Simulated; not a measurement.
Input

```
crystal:
  lattice:
    - [-4.81, 4.81, 2.45]
    - [4.81, -4.81, 2.45]
    - [4.81, 4.81, -2.45]
  atoms:
    - { symbol: Si, position: [0.25, 0.25, 0.0] }
    - { symbol: Si, position: [0.75, 0.75, 0.0] }
    - { symbol: Si, position: [0.67, 0.17, 0.84] }
    - { symbol: Si, position: [0.17, 0.33, 0.5] }
    - { symbol: Si, position: [0.33, 0.83, 0.16] }
    - { symbol: Si, position: [0.83, 0.67, 0.5] }
    - { symbol: Mo, position: [0.75, 0.25, 0.5] }
    - { symbol: Mo, position: [0.25, 0.75, 0.5] }
    - { symbol: Mo, position: [0.223, 0.074, 0.297] }
    - { symbol: Mo, position: [0.074, 0.777, 0.851] }
    - { symbol: Mo, position: [0.777, 0.926, 0.703] }
    - { symbol: Mo, position: [0.926, 0.223, 0.149] }
    - { symbol: Mo, position: [0.277, 0.574, 0.851] }
    - { symbol: Mo, position: [0.426, 0.277, 0.703] }
    - { symbol: Mo, position: [0.723, 0.426, 0.149] }
    - { symbol: Mo, position: [0.574, 0.723, 0.297] }
scf:
  occupations: { method: methfessel_paxton, width: 0.1 }
output:
  forces: true
  stress: true
  eigenvalues: true
  write_density: true
  write_potential: true
  elf: true
  volumetric_format: npy
kpoints:
  mp_grid: { grid: [8, 8, 8] }
hamiltonian:
  xc: pbe
relax:
  f_tol: 0.01
  adjacent_minimum: "off"
  cell: { stress_tol: 0.05 }
```

Command:

```sh
dft run input.yaml --threads 4 --pin off --max-ram 10240MiB --backend cpu --events-out ev --progress --plain --runs-dir out
```

Below, planes, directions and counts refer to the conventional cell (a = 9.68 Å, b = 9.68 Å, c = 4.92 Å, α = 90.00°, β = 90.00°, γ = 90.00°).

The fields are those of the relaxed geometry.

Space group I4/mcm; computed without spin polarisation.

Method: DFT PBE, scalar-relativistic, plane waves, PAW.

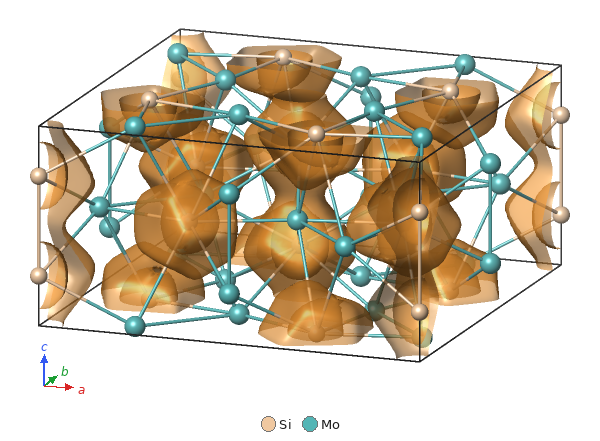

Si3Mo5. Isosurface of the ELF at 0.55 (orange), seen at an oblique angle. Only the valence region is drawn (cores and ρ < 0.01 e/Å³ removed). Sticks mark near contacts.

Core electrons are frozen (PAW), and the valence fields are smoothed inside the atomic spheres.

Identify the bonds, lone pairs and shells in this picture.

At this value the surface marks out eight regions wrapped around Si (the valence shell of each) and channels that run through the cell in one direction, counted in one cell of 32 atoms. Any copies at cell faces, edges or corners count once. Along the contacts the grid gives the following. Si–Si (2.46 Å): the ELF peaks at about 0.60 between the atoms. Mo–Mo (2.46 Å): the ELF is about 0.30 at the midpoint.

Does the calculation give a band gap?

It has no gap at the Fermi level in this calculation.

Cost: the PBE cell relaxation behind this (16 atoms in its input) took 74 s on 4 threads of Intel Xeon Platinum 8488C (Sapphire Rapids), with a peak memory of 1.5 GiB. The host was shared with other jobs. The program was a development build.
